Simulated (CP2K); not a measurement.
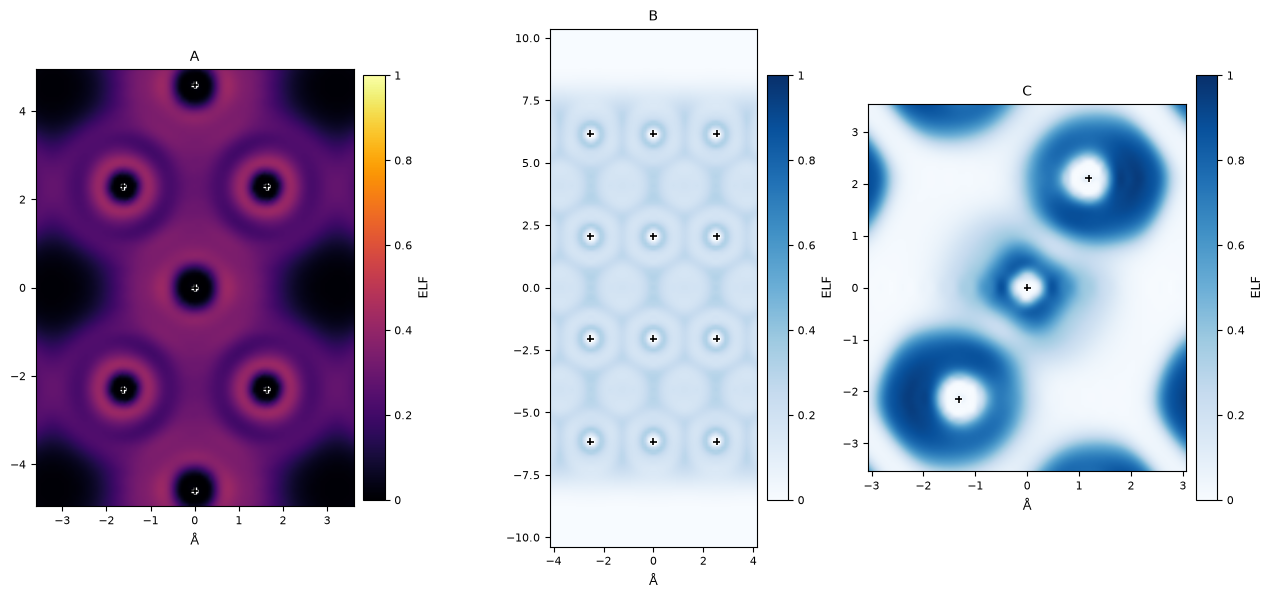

The electron localisation function of 3 systems, each on a plane through atoms (crosses mark nuclei in the plane).

All numbers below come from CP2K 2026.2, Kohn-Sham DFT of a periodic cell, PBE, GTH-PBE with UZH-TZVP basis.

System 1: Cu (slab), the (11̄0) plane of the calculation cell, a cut from vacuum to vacuum. Not relaxed (largest force component 0.4 eV/Å).

```xyz
7
Lattice="2.5341 0.0000 0.0000 -1.2670 2.1946 0.0000 0.0000 0.0000 27.3377" Properties=species:S:1:pos:R:3 pbc="T T T"
Cu    1.2671    0.7315    7.5001
Cu    0.0000    1.4631    9.5562
Cu    1.2671    0.7315   11.6125
Cu    0.0000    1.4631   13.6689
Cu    1.2671    0.7315   15.7252
Cu    0.0000    1.4631   17.7815
Cu    1.2671    0.7315   19.8376
```

System 2: In2Au, the (011) plane of the conventional cell. Space group Fm-3m; computed pressure about 7 GPa in this cell.

System 3: PtSeS, the (110) plane of the conventional cell. Space group P1; a structure from a database of computed crystals, not necessarily the ambient phase; changed on purpose from its base cell (atoms moved at random by about 0.05 A); not relaxed (largest force 0.4 eV/Å).

**Which map belongs to which system?**

Panel A is system 2, In2Au: the plane holds Au and In. In–Au (2.82 Å): the ELF is about 0.30 at the midpoint. Panel B is system 1, Cu: the plane holds Cu. Cu–Cu (2.53 Å): the ELF is about 0.25 at the midpoint: no localised pair shows between them. Panel C is system 3, PtSeS: the plane holds Pt, Se and S. Pt–S (2.42 Å): the ELF peaks at about 0.90 in the valence shell of S, 0.8 Å from its nucleus, and is about 0.45 at the midpoint.

Cost: 3 timed runs behind this needed 75 s to 6.7 min of wall time each, on 1 to 2 threads or MPI ranks of various Arm Neoverse and Intel Xeon processors. Launch command of the longest: `OMP_NUM_THREADS=1 mpirun -n 2 cp2k.psmp -i cu_workfunction.inp -o cu_workfunction.out`. The hosts were shared with other jobs, which can slow a run.
